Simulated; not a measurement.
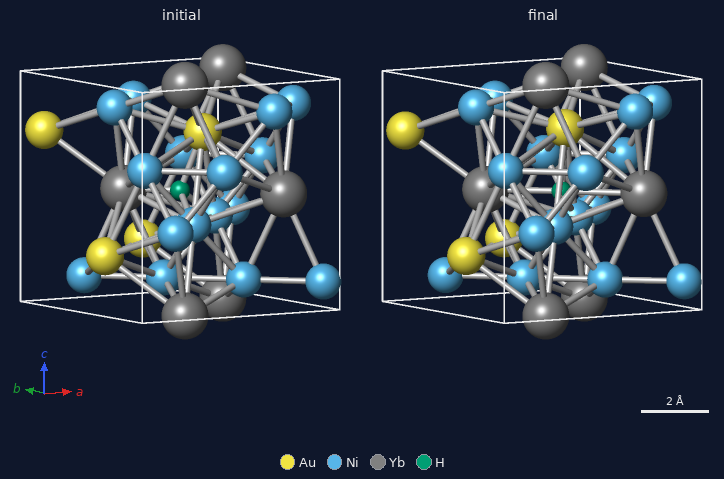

The structure of a defect cell of composition Yb₄Ni₁₆HAu₄ before (left) and after (right) a relaxation, at one scale.

Style: ball-and-stick. Shown: the cell of the calculation (origin shifted), from a free direction.

Atoms near the defect were shaken at random by about 0.05 Å in each direction, so part of the fall in energy undoes that.

The calculation used DFT PBE, scalar-relativistic, plane waves, PAW.

Input
```yaml
crystal:
  lattice:
    - [6.969846721, 0.0, 0.0]
    - [0.0, -6.969846721, 0.0]
    - [0.0, 0.0, -6.969846721]
  atoms:
    - { symbol: Au, position: [0.0, 0.0, 0.0] }
    - { symbol: Au, position: [0.4916654954, 0.4960303507, 0.0102724621] }
    - { symbol: Au, position: [0.5, 0.0, 0.5] }
    - { symbol: Au, position: [0.0, 0.5, 0.5] }
    - { symbol: Ni, position: [0.3745466703, 0.8745466703, 0.1254533297], spin: 0.46 }
    - { symbol: Ni, position: [0.8745466703, 0.3745466703, 0.1254533297], spin: 0.46 }
    - { symbol: Ni, position: [0.8745466703, 0.8745466703, 0.6254533297], spin: 0.46 }
    - { symbol: Ni, position: [0.3634707729, 0.3657755269, 0.6266541507], spin: 0.46 }
    - { symbol: Ni, position: [0.3745466703, 0.1254533297, 0.8745466703], spin: 0.46 }
    - { symbol: Ni, position: [0.8745466703, 0.6254533297, 0.8745466703], spin: 0.46 }
    - { symbol: Ni, position: [0.8745466703, 0.1254533297, 0.3745466703], spin: 0.46 }
    - { symbol: Ni, position: [0.3745466703, 0.6254533297, 0.3745466703], spin: 0.46 }
    - { symbol: Ni, position: [0.6254533297, 0.1254533297, 0.1254533297], spin: 0.46 }
    - { symbol: Ni, position: [0.1254533297, 0.6254533297, 0.1254533297], spin: 0.46 }
    - { symbol: Ni, position: [0.1254533297, 0.1254533297, 0.6254533297], spin: 0.46 }
    - { symbol: Ni, position: [0.6302243401, 0.6218890699, 0.6275635746], spin: 0.46 }
    - { symbol: Ni, position: [0.6254533297, 0.8745466703, 0.8745466703], spin: 0.46 }
    - { symbol: Ni, position: [0.1254533297, 0.3745466703, 0.8745466703], spin: 0.46 }
    - { symbol: Ni, position: [0.1254533297, 0.8745466703, 0.3745466703], spin: 0.46 }
    - { symbol: Ni, position: [0.6254533297, 0.3745466703, 0.3745466703], spin: 0.46 }
    - { symbol: Yb, position: [0.25, 0.25, 0.25], spin: 0.33 }
    - { symbol: Yb, position: [0.75, 0.75, 0.25], spin: 0.33 }
    - { symbol: Yb, position: [0.75, 0.25, 0.75], spin: 0.33 }
    - { symbol: Yb, position: [0.2509278268, 0.7545432562, 0.7547242121], spin: 0.33 }
    - { symbol: H, position: [0.422512446, 0.5696911965, 0.7543740173] }
basis:
  ecutwfc: 420
  xc_grid: 2
kpoints:
  mp_grid: { grid: [3, 3, 3], shift: [0.0, 0.0, 0.0] }
hamiltonian:
  xc: pbe
scf:
  occupations: { method: gaussian, width: 0.05 }
  lower_state_search: "off"
output:
  forces: true
  stress: false
  eigenvalues: true
  populations: true
  hubbard: { sites: [{ species: Yb, l: f }] }
magnetization:
  spin_polarized: true
relax:
  adjacent_minimum: "off"
  f_tol: 0.03
  max_steps: 40
```

Run as
```bash
dft run input.yaml --threads 8 --pin off --max-ram 14336MiB --backend cpu --events-out ev --progress --plain --runs-dir out
```

> Summarise the run.

The run was cut off at its time limit before it had confirmed the relaxation, so the last structure need not be the relaxed one. The energy falls by 0.698 eV per cell of the calculation in 3 geometry steps. The largest force component goes from 2.3 to 0.051 eV/Å. The largest move is that of H25, 0.59 Å along [1 −1 0]. Largest moves by element: H 0.59 Å, Au 0.12 Å, Ni 0.10 Å, Yb 0.06 Å. The cell doesn't change. Among the contacts that change: Yb23–H25 3.190 → 2.541 Å, Yb24–H25 1.758 → 2.343 Å, Au2–Ni8 2.962 → 3.124 Å, Au2–Ni16 2.969 → 3.123 Å. Bond angles that change, for instance: Ni8–H25–Yb24 116.2° → 93.9°, Ni16–H25–Yb24 114.5° → 93.9°, Au2–H25–Yb24 111.5° → 93.6°. The run took 38 min on 8 threads of Arm Neoverse V1, with other jobs on the host, peak memory 9.7 GiB.

Limits of the set-up: the periodic images lie only 7.0 Å apart, so the values are limited by the cell's size; 4f states are treated without a Hubbard U.
